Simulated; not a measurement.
# MgTe: what the fields show

```xyz
8
Lattice="5.9448 0.0000 0.0000 0.0000 5.9448 0.0000 0.0000 0.0000 5.9448" Properties=species:S:1:pos:R:3 pbc="T T T"
Te    2.9724    0.0000    0.0000
Te    0.0000    2.9724    0.0000
Te    0.0000    0.0000    2.9724
Te    2.9724    2.9724    2.9724
Mg    0.0000    0.0000    0.0000
Mg    2.9724    2.9724    0.0000
Mg    2.9724    0.0000    2.9724
Mg    0.0000    2.9724    2.9724
```

Space group Fm-3m; a structure from a database of computed crystals, not necessarily the ambient phase.

The calculation used an electronic-structure code, Kohn-Sham DFT of a periodic cell, PBE, all-electron PAW datasets made for the crystal.

In a PAW calculation such maps are meaningful between the atoms, not at the nuclei.

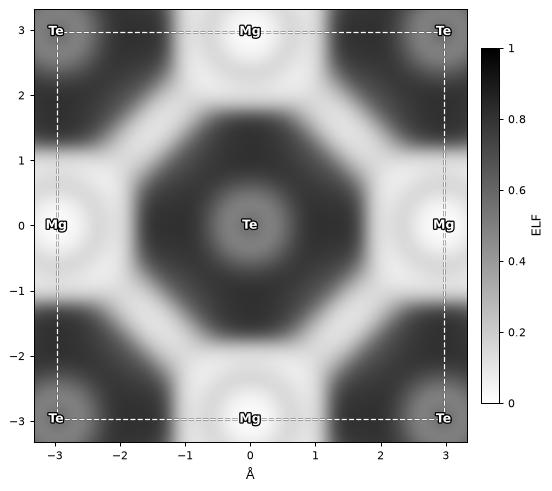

Figure 1. Electron localisation function on the (001) plane of the conventional cell.

Interpret the plot.

- The plane passes through Te and Mg nuclei.
- Mg–Te (2.97 Å): the ELF is about 0.80 at the midpoint.

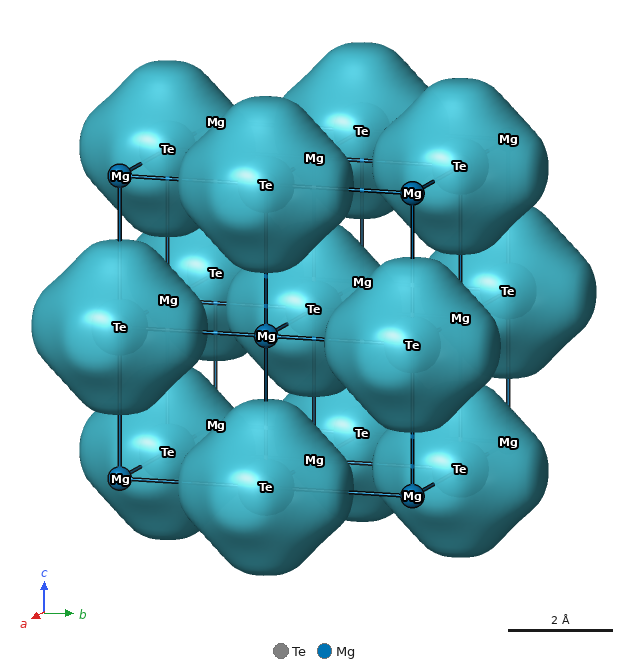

Figure 2. Isosurface of the ELF at 0.6 (cyan), seen slightly off an axis. Core shells are left out. Sticks mark near contacts.

What do the ELF domains correspond to?

At this value the surface marks out four regions wrapped around Te (the valence shell of each), counted in one cell of 8 atoms. Any copies at cell faces, edges or corners count once.

Metal or insulator at this level of theory?

It is gapped, with a Kohn–Sham gap of 0.42 eV on the k-point mesh, an upper bound to the gap of this method.

The PBE single point behind this (2 atoms in its input) took 2 s of wall time on one thread of Intel Xeon 6975P-C (Granite Rapids), with a peak memory of 0.43 GiB. Launch command: `dft run input.yaml --threads 1 --pin off --max-ram 3072MiB --backend cpu --events-out ev --progress --plain --runs-dir out`. The host was shared with other jobs. The program was a development build.
